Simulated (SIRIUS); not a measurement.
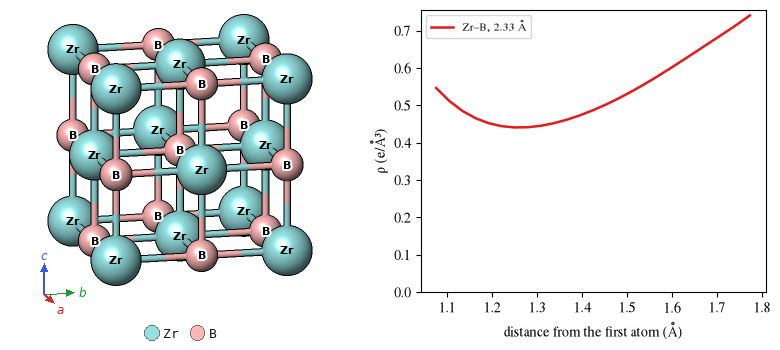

The picture shows: ZrB. Electron density along straight lines between neighbouring atoms. The curves leave out the atomic cores. The structure is drawn too.

Space group Fm-3m.

The calculation used SIRIUS 7.12.0, SIRIUS Kohn-Sham DFT of a periodic cell, PBE, all-electron FP-LAPW.

```yaml
crystal:
  lattice:
    - [4.65000, 0.00000, 0.00000]
    - [0.00000, 4.65000, 0.00000]
    - [0.00000, 0.00000, 4.65000]
  atoms:
    - { symbol: Zr, position: [0.00000, 0.00000, 0.00000] }
    - { symbol: Zr, position: [0.50000, 0.50000, 0.00000] }
    - { symbol: Zr, position: [0.50000, 0.00000, 0.50000] }
    - { symbol: Zr, position: [0.00000, 0.50000, 0.50000] }
    - { symbol: B, position: [0.50000, 0.00000, 0.00000] }
    - { symbol: B, position: [0.00000, 0.50000, 0.00000] }
    - { symbol: B, position: [0.00000, 0.00000, 0.50000] }
    - { symbol: B, position: [0.50000, 0.50000, 0.50000] }
```

Q: What can be read from the curves?

A: Zr–B (2.33 Å): the density is about 0.47 e/Å³ at the midpoint.

A run of the PBE single point behind this (2 atoms in its input) took 37 s of wall time on one thread of Arm Neoverse V2. The host was shared, so the time is rough.
